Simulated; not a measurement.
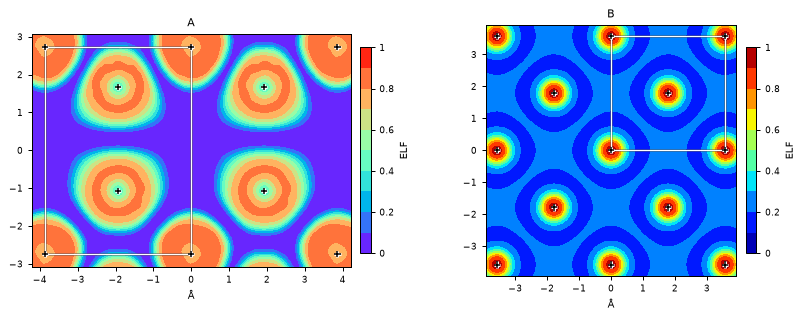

The ELF of 2 systems, each on a plane through atoms (crosses mark nuclei in the plane).

The calculation used DFT r2SCAN, scalar-relativistic, plane waves, PAW.

System 1: CaF2, the (010) plane of the conventional cell. Space group I4mm; changed on purpose from its base cell (all F atoms moved -0.300 Å, as atom 2 along Cartesian [0 0 1]); not relaxed (largest force 1.4 eV/Å); computed pressure about 3 GPa in this cell.

```cif
data_structure
_symmetry_space_group_name_H-M 'P 1'
_symmetry_Int_Tables_number 1
_cell_length_a 3.8626
_cell_length_b 3.8626
_cell_length_c 5.4625
_cell_angle_alpha 90.000
_cell_angle_beta 90.000
_cell_angle_gamma 90.000
_cell_volume 81.50
loop_
_atom_site_label
_atom_site_type_symbol
_atom_site_fract_x
_atom_site_fract_y
_atom_site_fract_z
_atom_site_occupancy
Ca1 Ca 0.50000 0.50000 0.50000 1
Ca2 Ca 0.00000 0.00000 0.00000 1
F1 F 0.50000 0.00000 0.80492 1
F2 F 0.00000 0.50000 0.30492 1
F3 F 0.00000 0.50000 0.80492 1
F4 F 0.50000 0.00000 0.30492 1
```

System 2: Cu, the (001) plane of the conventional cell. Space group Fm-3m; a cell that goes back to a database of computed crystals (as listed there, or changed since), not necessarily the ambient phase; computed without spin polarisation.

```
Cu
1.0
     3.57666    0.00000    0.00000
     0.00000    3.57666    0.00000
     0.00000    0.00000    3.57666
Cu
4
Cartesian
  0.0000 0.0000 0.0000
  1.7883 1.7883 0.0000
  1.7883 0.0000 1.7883
  0.0000 1.7883 1.7883
```

Q: Which map belongs to which system?

A: Panel A is system 1, CaF2: the plane holds Ca and F. Ca–F (2.21 Å): the ELF peaks at about 0.80 in the valence shell of F, 0.6 Å from its nucleus, and drops to about 0.05 between the two atoms; a largely ionic contact. Panel B is system 2, Cu: the plane holds Cu. Cu–Cu (2.53 Å): the ELF is about 0.20 at the midpoint (no localised pair shows between them).

Wall-clock times: r2SCAN single point (3 atoms), 8.9 s on one thread of Arm Neoverse V2; r2SCAN cell relaxation, 23 s on one thread of Arm Neoverse V1. Launch command: `dft run input.yaml --threads 1 --pin off --max-ram 2560MiB --backend cpu --events-out ev --progress --plain --runs-dir out`. This isn't a like-for-like benchmark. The hosts were shared with other jobs. The program was a development build.
